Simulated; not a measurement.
## What a change does: single-point calculation on CoSi2

System: CoSi2 (Cm, 3 atoms in the cell).
Method of run A: DFT PBEsol, scalar-relativistic, plane waves, PAW, PAW set soft_1, no spin polarisation.

The structure derives from an entry of the Crystallography Open Database. Text and figures count atoms from 1; the logs count them from 0 in places.

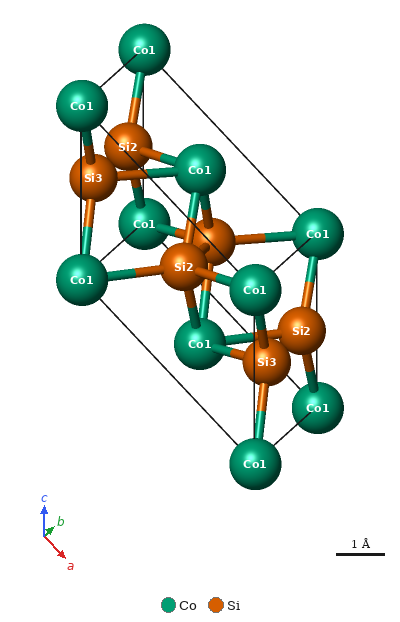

**Figure 1.** The input geometry (ball-and-stick view of the cell 2 times as large as that of the calculation, set on its symmetry axes, seen slightly off an axis; atoms are numbered from 1 in the order of the input). Near neighbours in the crystal (not all of them lie inside the picture): Co has 8 Si at 2.17 to 2.43 Å; Si has 4 Co at 2.17 to 2.43 Å and 1 Si at 2.35 Å.

**Input file, run A**
```yaml
crystal:
  lattice:
    - [0.0, 2.6563531747, 2.6563531747]
    - [2.6563531747, 0.0, 2.6563531747]
    - [2.6563531747, 2.6563531747, 0.0]
  atoms:
    - { symbol: Co, position: [0.0066917154, -0.0066917154, -0.0066917154] }
    - { symbol: Si, position: [0.2138037589, 0.2861962411, 0.2278455664] }
    - { symbol: Si, position: [0.7721544336, 0.7278455664, 0.7861962411] }
basis:
  ecutwfc: 520.0
kpoints:
  mp_grid: { grid: [14, 14, 14] }
hamiltonian:
  xc: pbesol
  pseudopotentials: { kind: paw, paw: { folder: soft_1 } }
scf:
  occupations: { method: gaussian, width: 0.15 }
output:
  forces: true
  stress: true
  eigenvalues: true
```

Command:
```bash
dft run input.yaml --threads 2 --pin off --max-ram 4096MiB --backend cpu --events-out ev --progress --plain --runs-dir out
```

Hardware: 2 threads of Arm Neoverse N1, 98 GiB of memory available, shared host.

**Output, shortened to warnings, some set-up lines, iterations and results (run A)**
```
Warning: [file] the record states the generating functional pbe (its physics header spells it `PBE`), which answers neither for hamiltonian.xc's functional nor for the pbesol family's — results may be inconsistent (PPs are generated against a specific XC)
Warning: [file] the record states the generating functional pbe (its physics header spells it `PBE`), which answers neither for hamiltonian.xc's functional nor for the pbesol family's — results may be inconsistent (PPs are generated against a specific XC)
Basis set: ecut = 520 eV, 965 PW (Γ), exchange–correlation on 60×60×60 points (8 copies of the dense FFT grid, shifted against one another)
Symmetry: 2 space group operations
k-points: 744 of 2744 (time reversal used)
Initial density: superposition of atomic densities (chi_scale 0.1, normalization cell, long waves kept (reshape's long-wave potential 0.00 eV rms))
[...]
SCF iter   1: F=—  HF=-6338.704199 eV  |F-HF|=—  |Δ(HF+E_count)|=         —  Δρ=1.41e-1  dr2=8.31e0  ethr=3.10e-3  ⟨swp⟩=5.2  Hψ=66156  notcnv=0
SCF iter   2: F=—  HF=-6337.902036 eV  |F-HF|=—  |Δ(HF+E_count)|=   8.02e-1  Δρ=5.99e-2  dr2=2.10e0  ethr=3.10e-3  ⟨swp⟩=2.4  Hψ=25249  notcnv=0  defer=181
SCF iter   3: F=—  HF=-6337.409785 eV  |F-HF|=—  |Δ(HF+E_count)|=   4.92e-1  Δρ=2.18e-2  dr2=2.44e-1  ethr=3.10e-3  ⟨swp⟩=2.3  Hψ=22551  notcnv=0  defer=177
SCF iter   4: F=—  HF=-6337.380550 eV  |F-HF|=—  |Δ(HF+E_count)|=   2.92e-2  Δρ=1.02e-2  dr2=2.76e-2  ethr=9.76e-4  ⟨swp⟩=2.0  Hψ=21135  notcnv=0  defer=165
SCF iter   5: F=—  HF=-6337.380074 eV  |F-HF|=—  |Δ(HF+E_count)|=   4.75e-4  Δρ=4.36e-3  dr2=8.23e-3  ethr=1.11e-4  ⟨swp⟩=1.2  Hψ=13390  notcnv=0  defer=162
SCF iter   6: F=—  HF=-6337.379052 eV  |F-HF|=—  |Δ(HF+E_count)|=   1.02e-3  Δρ=1.29e-3  dr2=8.73e-4  ethr=3.29e-5  ⟨swp⟩=1.0  Hψ=12529  notcnv=0  defer=162
SCF iter   7: F=—  HF=-6337.378964 eV  |F-HF|=—  |Δ(HF+E_count)|=   8.82e-5  Δρ=1.63e-4  dr2=1.57e-5  ethr=3.49e-6  ⟨swp⟩=2.0  Hψ=18158  notcnv=0  defer=162
SCF iter   8: F=—  HF=-6337.378965 eV  |F-HF|=—  |Δ(HF+E_count)|=   8.24e-7  Δρ=3.09e-5  dr2=3.19e-7  ethr=6.27e-8  ⟨swp⟩=2.3  Hψ=16992  notcnv=0  defer=162
SCF iter   9: F=-6337.378965 eV  HF=-6337.378965 eV  |F-HF|=3.40e-9  |Δ(HF+E_count)|=   5.04e-8  Δρ=5.20e-6  dr2=1.00e-8  ethr=4.00e-10  ⟨swp⟩=7.1  Hψ=67469  notcnv=0
SCF 1 converged in 9 iterations: F = -6337.378965 eV  dr2 = 1.00e-8
SCF converged after 9 iterations
Free energy (F): -6337.378965 eV
Harris-Foulkes:  -6337.378965 eV  (|F-HF|=3.40e-9)
Internal energy: -6337.368206 eV  (E = F + TS)
E sigma→0 (E₀):  -6337.373585 eV
Entropy (-TS):   -0.010759 eV (-3.586 meV/atom)
Fermi energy:    13.219298 eV
--- Per-component energies (eV) ---
  E_band       = -278.106046
  E_kinetic    = 386.929634
  E_local      = -3892.552014  (includes V_loc(G=0)·N_el)
  E_nonlocal   = 482.532643
  E_hartree    = 1764.850976
  E_xc         = -209.122940
  E_vxc        = -221.555416  (∫ρ·V_xc dr)
  E_paw        = -2537.367946  (= ΣΔE_a)
  E_vpaw       = -563.160350  (= ΣTr[D̂ρ^β])
  E_aug_tail   = -0.000054  (compensation charges beyond the density's cutoff)
  E_ewald      = -2332.890046
  E_core_change = 0.251541  (= ΣΔE_core)
  E_smearing   = -0.010759  (= −TS)
  E_closure    = 0.000000  (closes the sum)
  Σ components = -6337.378965   (vs F -6337.378965, Δ=0.00e0)
--- Forces (eV/Å), atoms counted from 1 ---
  atom   1  Co     0.97586801     0.00000000     0.50523699
  atom   2  Si    -0.48793058     2.26549495    -0.25262310
  atom   3  Si    -0.48793058    -2.26549495    -0.25262310
  max |Σ_I F_I| component: 9.22e-6 eV/Å
--- Stress (GPa, compression-positive) ---
        2.589347       0.000000      12.269895
        0.000000       8.959509       0.000000
       12.269895       0.000000       2.897849
  P = ⅓ Tr σ = 4.8156 GPa (48.156 kbar)
```

The input of run B differs as follows (lines with − go, lines with + come):
```diff
-    - { symbol: Si, position: [0.2138037589, 0.2861962411, 0.2278455664] }
-    - { symbol: Si, position: [0.7721544336, 0.7278455664, 0.7861962411] }
+    - { symbol: Si, position: [0.2429790962, 0.2570209038, 0.2570209038] }
+    - { symbol: Si, position: [0.7429790962, 0.7570209038, 0.7570209038] }
```

How does run B compare with run A?

With the same functional and potentials, run B lies 106.1 meV per atom lower. The pressure goes from 4.82 to 0.47 GPa. The largest force goes from 2.331 to 0.911 eV/Å. The number of SCF iterations is the same. The irreducible k-points go from 744 to 244. On the same kind of shared host run B took about 0.32 times as long.

**Output, shortened to warnings, some set-up lines, iterations and results (run B)**
```
Warning: [file] the record states the generating functional pbe (its physics header spells it `PBE`), which answers neither for hamiltonian.xc's functional nor for the pbesol family's — results may be inconsistent (PPs are generated against a specific XC)
Warning: [file] the record states the generating functional pbe (its physics header spells it `PBE`), which answers neither for hamiltonian.xc's functional nor for the pbesol family's — results may be inconsistent (PPs are generated against a specific XC)
Basis set: ecut = 520 eV, 965 PW (Γ), exchange–correlation on 60×60×60 points (8 copies of the dense FFT grid, shifted against one another)
Symmetry: 8 space group operations
k-points: 244 of 2744 (time reversal used)
Initial density: superposition of atomic densities (chi_scale 0.1, normalization cell, long waves kept (reshape's long-wave potential 0.00 eV rms))
[...]
SCF iter   1: F=—  HF=-6338.938545 eV  |F-HF|=—  |Δ(HF+E_count)|=         —  Δρ=1.38e-1  dr2=8.04e0  ethr=3.10e-3  ⟨swp⟩=5.2  Hψ=21387  notcnv=0
SCF iter   2: F=—  HF=-6338.196500 eV  |F-HF|=—  |Δ(HF+E_count)|=   7.42e-1  Δρ=5.96e-2  dr2=2.06e0  ethr=3.10e-3  ⟨swp⟩=2.7  Hψ=8618  notcnv=0  defer=68
SCF iter   3: F=—  HF=-6337.727381 eV  |F-HF|=—  |Δ(HF+E_count)|=   4.69e-1  Δρ=2.18e-2  dr2=2.42e-1  ethr=3.10e-3  ⟨swp⟩=2.2  Hψ=7236  notcnv=0  defer=68
SCF iter   4: F=—  HF=-6337.698555 eV  |F-HF|=—  |Δ(HF+E_count)|=   2.88e-2  Δρ=9.77e-3  dr2=2.56e-2  ethr=9.67e-4  ⟨swp⟩=2.0  Hψ=6947  notcnv=0  defer=66
SCF iter   5: F=—  HF=-6337.698032 eV  |F-HF|=—  |Δ(HF+E_count)|=   5.23e-4  Δρ=3.83e-3  dr2=6.59e-3  ethr=1.03e-4  ⟨swp⟩=1.2  Hψ=4363  notcnv=0  defer=66
SCF iter   6: F=—  HF=-6337.697171 eV  |F-HF|=—  |Δ(HF+E_count)|=   8.62e-4  Δρ=9.89e-4  dr2=5.72e-4  ethr=2.64e-5  ⟨swp⟩=1.0  Hψ=4133  notcnv=0  defer=66
SCF iter   7: F=—  HF=-6337.697136 eV  |F-HF|=—  |Δ(HF+E_count)|=   3.48e-5  Δρ=1.46e-4  dr2=1.41e-5  ethr=2.29e-6  ⟨swp⟩=2.1  Hψ=6153  notcnv=0  defer=66
SCF iter   8: F=—  HF=-6337.697133 eV  |F-HF|=—  |Δ(HF+E_count)|=   2.45e-6  Δρ=1.88e-5  dr2=2.06e-7  ethr=5.62e-8  ⟨swp⟩=2.1  Hψ=5218  notcnv=0  defer=66
SCF iter   9: F=-6337.697133 eV  HF=-6337.697133 eV  |F-HF|=4.99e-9  |Δ(HF+E_count)|=   1.46e-8  Δρ=4.73e-6  dr2=6.98e-9  ethr=4.00e-10  ⟨swp⟩=6.7  Hψ=20597  notcnv=0
SCF 1 converged in 9 iterations: F = -6337.697133 eV  dr2 = 6.98e-9
SCF converged after 9 iterations
Free energy (F): -6337.697133 eV
Harris-Foulkes:  -6337.697133 eV  (|F-HF|=4.99e-9)
Internal energy: -6337.686068 eV  (E = F + TS)
E sigma→0 (E₀):  -6337.691600 eV
Entropy (-TS):   -0.011066 eV (-3.689 meV/atom)
Fermi energy:    13.174429 eV
--- Per-component energies (eV) ---
  E_band       = -277.374305
  E_kinetic    = 385.973673
  E_local      = -3884.570430  (includes V_loc(G=0)·N_el)
  E_nonlocal   = 481.533565
  E_hartree    = 1761.656572
  E_xc         = -208.840160
  E_vxc        = -221.216925  (∫ρ·V_xc dr)
  E_paw        = -2536.890192  (= ΣΔE_a)
  E_vpaw       = -562.400928  (= ΣTr[D̂ρ^β])
  E_aug_tail   = -0.000057  (compensation charges beyond the density's cutoff)
  E_ewald      = -2336.800579
  E_core_change = 0.251541  (= ΣΔE_core)
  E_smearing   = -0.011066  (= −TS)
  E_closure    = -0.000000  (closes the sum)
  Σ components = -6337.697133   (vs F -6337.697133, Δ=0.00e0)
--- Forces (eV/Å), atoms counted from 1 ---
  atom   1  Co     0.91080119     0.00000000     0.00000000
  atom   2  Si    -0.45539714     0.00000000    -0.00000000
  atom   3  Si    -0.45539714     0.00000000     0.00000000
  max |Σ_I F_I| component: 6.90e-6 eV/Å
--- Stress (GPa, compression-positive) ---
        0.305752       0.000000       0.000000
        0.000000       0.558096       0.000000
        0.000000       0.000000       0.558096
  P = ⅓ Tr σ = 0.4740 GPa (4.740 kbar)
```

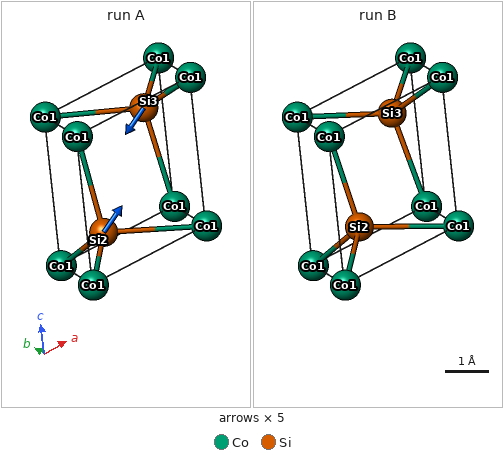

**Figure 2.** The two input geometries at one scale (ball-and-stick view of the cell of the calculation, seen slightly off an axis). The blue arrows on the first give the shifts of the atoms relative to the cell, with their mean removed, magnified 5 times. The largest moves, 0.15 Å, are those of Si2 and Si3. Co stays in place. (The mean shift of all atoms is removed.) The cell stays as it was. Among the contacts that change: Si2–Si3 2.346 → 2.656 Å, Co1–Si2 2.354 → 2.259 Å.

**The two runs side by side**

```csv
quantity,run A,run B
outcome,converged,converged
free energy per atom (eV),−2112.4597,−2112.5657
"energy per atom, smearing taken to zero (eV)",−2112.4579,−2112.5639
gap on the mesh (eV),0.00,0.00
pressure (GPa),4.82,0.47
largest force (eV/Å),2.331,0.911
SCF iterations,9,9
irreducible k-points,744,244
plane waves at Γ,965,965
wall time (shared host),59 s,19 s
```

For both runs: Warnings: the PAW datasets were made with another functional. The run has no spin polarisation, so a magnetic state may lie lower.
